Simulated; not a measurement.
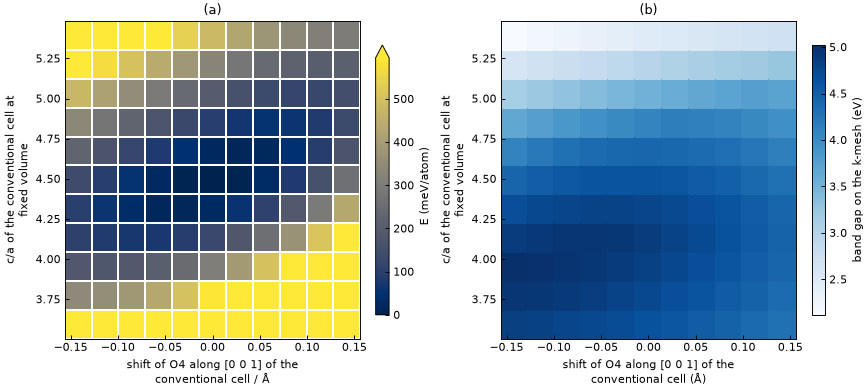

LiCNO (R3m, No. 160; 4 atoms in the cell). The energy is mapped over a free internal coordinate and the cell. Coordinates scanned: (1) shift of O4 along [0 0 1] of the conventional cell, Cartesian (0 0 −1), its symmetry partners moved as symmetry demands (measured in the relaxed cell); (2) c/a of the conventional cell at fixed volume. Nothing is relaxed (all other coordinates fixed). The scan uses an 11 × 11 grid. Points are written as (first, second). Energies: meV/atom, counted from the lowest grid point. All numbers below come from DFT LDA, scalar-relativistic, plane waves, PAW. Settings: cutoff 520 eV, k-mesh 9×9×9, gaussian smearing 0.05 eV, no spin polarisation.

Panel (a) is the energy; panel (b) is the computed band gap on the k-mesh, in eV.

Drawn: one coloured cell a grid point, one colour for all values above the top of the scale.

How does the band gap on the k-mesh vary over the map, and what is it at the lowest grid point?

Answer. It runs from 2.12 eV at (−0.142 Å, 5.392) to 5.02 eV at (−0.142 Å, 3.954). At the lowest grid point, (0.000 Å, 4.493), it is 4.62 eV.

The run behind this (4 atoms in its input) took 5.8 min (wall time) on one thread of Intel Xeon 6975P-C (Granite Rapids). Launch command: `dft run input.yaml --threads 1 --pin off --max-ram 2048MiB --backend cpu --events-out ev --progress --plain --runs-dir out`. The host was shared, and the program was a development build.
